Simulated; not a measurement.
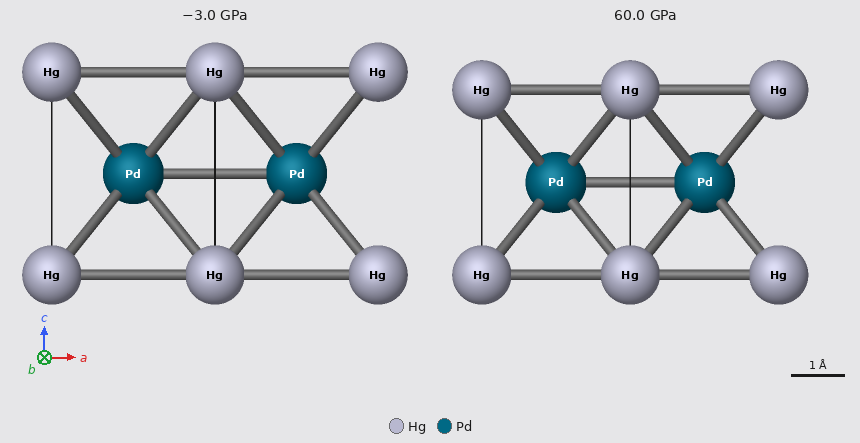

Crystalline HgPd (set up in P4/mmm), relaxed (cell and atoms) at several target pressures. The picture shows the first and the last member. A ball-and-stick model of the cell of the calculation, repeated 2 × 1 × 1 with one cell outlined, seen along the b axis.

Computed with an electronic-structure code: DFT PBE, scalar-relativistic, plane waves, PAW. Set-up: plane-wave cutoff 420 eV; k-point mesh 14 × 14 × 12; occupations gaussian; smearing width 0.1 eV; no spin polarisation; cell and atoms relaxed; force threshold 0.008 eV/Å.

```json
{"pressure (GPa)": "−3.0", "volume (Å³/atom)": "18.509", "a (Å)": "3.100", "c (Å)": "3.853"}
{"pressure (GPa)": "0.0", "volume (Å³/atom)": "17.992", "a (Å)": "3.070", "c (Å)": "3.817"}
{"pressure (GPa)": "3.0", "volume (Å³/atom)": "17.564", "a (Å)": "3.045", "c (Å)": "3.788"}
{"pressure (GPa)": "8.0", "volume (Å³/atom)": "16.973", "a (Å)": "3.011", "c (Å)": "3.745"}
{"pressure (GPa)": "15.0", "volume (Å³/atom)": "16.319", "a (Å)": "2.971", "c (Å)": "3.696"}
{"pressure (GPa)": "30.0", "volume (Å³/atom)": "?", "a (Å)": "?", "c (Å)": "?"}
{"pressure (GPa)": "60.0", "volume (Å³/atom)": "13.985", "a (Å)": "2.820", "c (Å)": "3.517"}
```

One row is withheld. What does the calculation give there?

Murnaghan's form V = V₀(1 + B′P/B₀)^(−1/B′), with V₀ = 17.992 Å³ from the row at zero pressure, fits the other rows with B₀ = 118 GPa and B′ = 5.08 (largest miss 0.020 Å³). At 30.0 GPa it gives 17.992 × (1 + 5.08 × 30.0/118)^(−1/5.08) = 15.282 Å³ per atom. The calculation gives 15.301 Å³/atom (a = 2.908 Å, c = 3.618 Å). The estimate is 0.019 Å³/atom too low. From the first member to the last: Hg–Hg 3.100 → 2.820 Å, Pd–Pd 3.100 → 2.820 Å, Hg–Pd 2.918 → 2.659 Å.

The whole series:

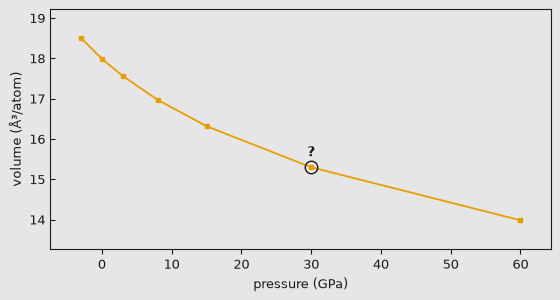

Run times: 7 of the runs behind this (inputs of 2 atoms) needed 20 to 47 s of wall time each (median 32 s), on one thread (processor not recorded). Of these: PBE cell relaxation, 47 s. The program was a development build.
